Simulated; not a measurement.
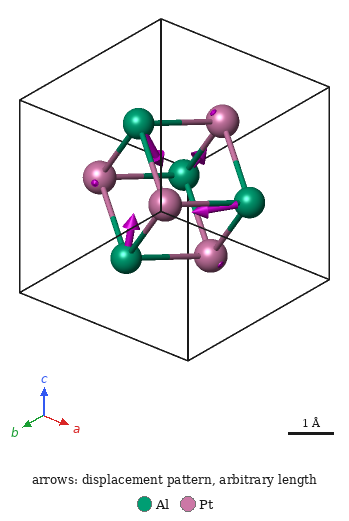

Phonons of solid AlPt, at the zone centre. The optical levels lie at 90, 102 (×5), 116 (×3), 242 (×3), 252 (×2), 288, 290 (×3), 326 (×3) cm⁻¹. One mode is drawn. The purple arrows give the relative displacements of the atoms. Style: ball-and-stick. Shown: the cell of the calculation, from a free direction.

Theory: DFT PBE, scalar-relativistic, plane waves, PAW. Set-up: plane-wave cutoff 420 eV; k-point mesh 8 × 8 × 8; occupations fermi dirac; smearing width 0.15 eV; no spin polarisation.

The frequencies depend somewhat on the k-mesh and the smearing.

> To which level does it belong?

The level at 290 cm⁻¹. This is the T mode (triply degenerate; one member of the set is drawn), optical level 7 of 8, counted from below (close levels taken together), infrared- and Raman-active by symmetry. The kinetic energy is shared as Al 96 %, Pt 4 %. In this calculation the crystal has no gap, so free carriers would screen its infrared response.

Time and hardware: the PBE phonon run behind this took 11 min of wall time on one thread of Intel Xeon Platinum 8375C (Ice Lake), with a peak memory of 1.9 GiB. The host was shared with other jobs. The program was a development build.
